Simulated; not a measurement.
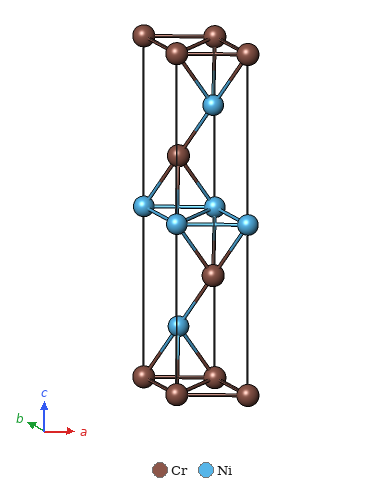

Shown here is a ball-and-stick view of the crystal, taken slightly off an axis. Atoms at the boundary of the conventional unit cell (the box) are drawn once for each face, edge or corner they touch. Cell: a = 2.358 Å, b = 2.358 Å, c = 11.787 Å, α = 90.00°, β = 90.00°, γ = 120.00°.

This is CrNi. The structure has R-3m (No. 166) symmetry and a rhombohedral (trigonal R) lattice. The cell comprises 3 formula units: 3 Cr, 3 Ni. Cr is coordinated by six Cr and six Ni in a cuboctahedral arrangement (about 2.4 Å to Cr, 2.4 Å to Ni). The Ni atoms are each bonded to six Cr and six Ni in a cuboctahedral arrangement (about 2.4 Å to Cr, 2.4 Å to Ni). The bonds build a three-dimensional framework.

The structure was taken from a structure listed in the Materials Project. The cell was then strained or its atoms displaced on purpose. A calculation with the program used it as input.

At this level of theory the cell isn't at rest (compressed, at 48 GPa), so its distances can differ from those at equilibrium, the more so the softer the solid.

Timing: the run behind this (2 atoms in its input) took 77 s (wall time) on one thread of Intel Xeon Platinum 8559C (Emerald Rapids), with a peak memory of 0.64 GiB. The host was shared, and the program was a development build.
